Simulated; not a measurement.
Consider CuO.

```cif
data_structure
_symmetry_space_group_name_H-M 'P 1'
_symmetry_Int_Tables_number 1
_cell_length_a 3.0016
_cell_length_b 3.0016
_cell_length_c 5.1701
_cell_angle_alpha 90.013
_cell_angle_beta 90.013
_cell_angle_gamma 89.957
_cell_volume 46.58
loop_
_atom_site_label
_atom_site_type_symbol
_atom_site_fract_x
_atom_site_fract_y
_atom_site_fract_z
_atom_site_occupancy
Cu1 Cu 0.00000 0.50000 0.00000 1
Cu2 Cu 0.50000 0.00000 0.50000 1
O1 O 0.50007 0.49993 0.25000 1
O2 O 0.49993 0.50007 0.75000 1
```

Space group P4₂/mmc (the symbol depends on the tolerance); started from the CuO prototype; changed on purpose from its base cell (volume × 1.040); computed pressure about −5 GPa in this cell; spin-polarised, but the moments vanished.

These are results of DFT PBE, scalar-relativistic, plane waves, PAW, not measurements.

### What can the converged valence pseudo-density and electron localisation function tell about the bonding?

Cu–O (1.98 Å): ρ is about 0.6 e/Å³ halfway; the ELF peaks at about 0.85 in the valence shell of O, 0.6 Å from its nucleus, and is about 0.20 at the midpoint; no shared electron pair shows on this line.

### Does the calculation make it a metal, or give it a gap?

It has no gap at the Fermi level in this calculation; for some compounds with open d or f shells that is a failure of the functional, or of the magnetic order tried, and not a property.

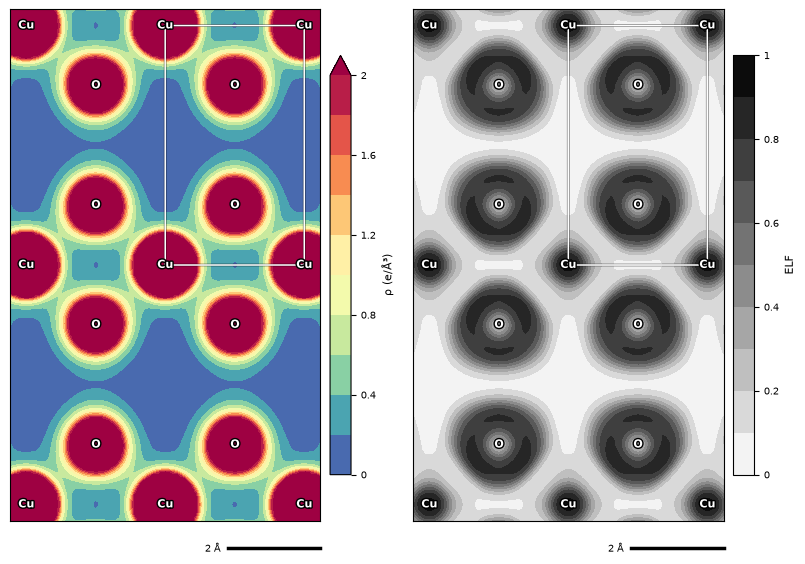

Computed valence pseudo-density and electron localisation function on the (010) plane of the conventional cell, in this order. 

The density is the valence pseudo-density of a PAW calculation; it isn't the true density close to the nuclei.

Time and hardware: the PBE fixed-volume relaxation behind this (4 atoms in its input) took 33 s of wall time on 4 threads of AMD EPYC 9R45 (Zen 5), with a peak memory of 0.93 GiB. Command: `dft run input.yaml --threads 4 --pin off --max-ram 7168MiB --backend cpu --events-out ev --progress --plain --runs-dir out`. The host was shared with other jobs. The program was a development build.
